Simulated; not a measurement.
System: Pt, space group Fm-3m (No. 225).

Starting cell:
```yaml
crystal:
  lattice:
    - [-3.91806, 3.91806, 0.00000]
    - [-3.91806, 0.00000, 3.91806]
    - [0.00000, 3.91806, 3.91806]
  atoms:
    - { symbol: Pt, position: [0.00000, 0.00000, 0.00000] }
    - { symbol: Pt, position: [0.50000, 0.00000, 0.00000] }
    - { symbol: Pt, position: [0.00000, 0.50000, 0.00000] }
    - { symbol: Pt, position: [0.00000, 0.00000, 0.50000] }
    - { symbol: Pt, position: [0.50000, 0.50000, 0.00000] }
    - { symbol: Pt, position: [0.50000, 0.00000, 0.50000] }
    - { symbol: Pt, position: [0.00000, 0.50000, 0.50000] }
    - { symbol: Pt, position: [0.50000, 0.50000, 0.50000] }
```

Calculation: one atom of a crystal moved along a line, all else fixed, by plane-wave density functional theory with PAW datasets, free energies less that of the undisturbed cell; scalar-relativistic. Level: PBEsol, no spin polarisation.

| setting | value |
| --- | --- |
| wave cutoff | 420 eV |
| k mesh | 14×14×14 |
| occupations | Gaussian |
| smearing width | 0.15 eV |
| k shift | (0, 0, 0) (mesh steps) |
| start | relaxed |
| moved atom | 1 |
| direction | (0, 0, 1) (Cartesian unit vector) |

What does the calculation give for the energy change and force along the direction (sum over moved atoms) against displacement? The displacement takes the values −0.30, −0.18, 0.00, 0.24 Å.

The energy rises on both sides of the starting structure, which is therefore the lowest of these points. The energy change is 0.6130 eV/cell at displacement −0.30 Å and 0.3891 eV/cell at 0.24 Å; the lowest computed point is at displacement 0.00 Å (0.0000 eV/cell). The force along the direction (sum over moved atoms) falls from 4.17 eV/Å at displacement −0.30 Å to −3.29 eV/Å at 0.24 Å, and changes sign near 0.00 Å.

```csv
displacement (Å),energy change (eV/cell),force along the direction (sum over moved atoms) (eV/Å)
-0.30,0.6130,4.17
-0.18,0.2173,2.44
0.00,0.0000,0.00
0.24,0.3891,-3.29
```

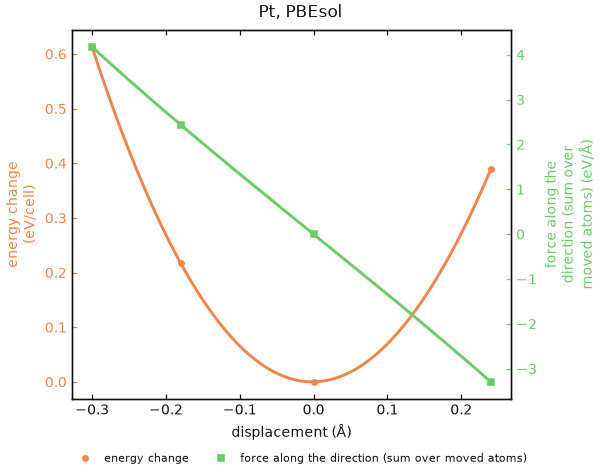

Timing: 4 of the runs behind this (PBEsol single point; inputs of 8 atoms) needed 20 s to 4.1 min of wall time each, on 1 to 2 threads of Intel Xeon Platinum 8375C (Ice Lake) or Intel Xeon at 2.5 GHz (Skylake/Cascade Lake). Launch command of the longest: `dft run input.yaml --threads 1 --pin off --max-ram 2560MiB --backend cpu --events-out ev --progress --plain --runs-dir out`. The hosts were shared, so the times are rough. The program was a development build.
